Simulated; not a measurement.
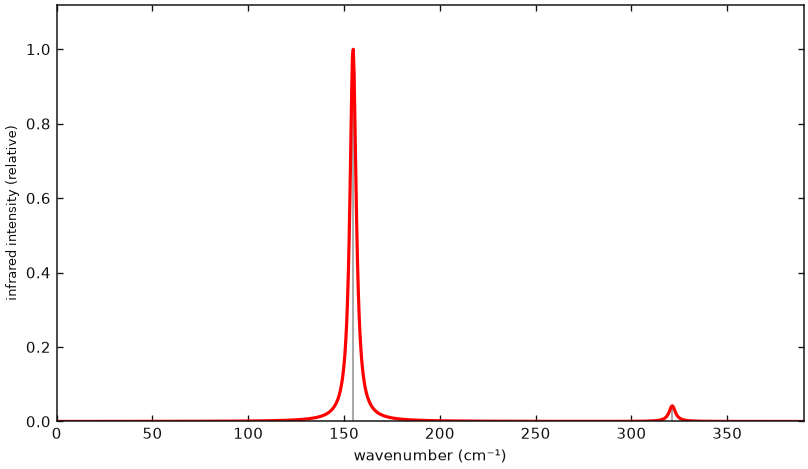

Computed with an electronic-structure code: infrared-active and silent optical phonons at the zone centre of an insulator with atoms at rest in the given cell, intensity summed over the level, zero macroscopic field, imaginary frequencies are negative; PAW. Level: PBE with D3(BJ), no spin polarisation.

```csv
setting,value
wave cutoff,420 eV
k mesh,12×12×6
occupations,fixed
volume relative to the relaxed cell,1.02
```

Starting cell:
```
CELL_PARAMETERS angstrom
3.64567 0.00000 0.00000
-1.82283 3.15724 0.00000
0.00000 0.00000 5.79926
ATOMIC_POSITIONS crystal
Zr 0.00000 0.00000 0.00000
S 0.33333 0.66667 0.25148
S 0.66667 0.33333 0.74852
```

Caption: Infrared spectrum of the zone-centre phonons for ZrS₂, space group P-3m1 (No. 164). Lines are broadened by Lorentzians of 4 cm⁻¹ full width; the spectrum is scaled to its strongest line. These are zero-field (TO) frequencies; inactive modes don't show.

The strongest infrared line is at 154.7 cm⁻¹, and no other reaches 6 % of it.

Cost: the PBE+D3(BJ) phonon run behind this took 3.4 min of wall time on one thread of Intel Xeon Platinum 8488C (Sapphire Rapids), with a peak memory of 1.4 GiB. The host was shared with other jobs. The program was a development build.
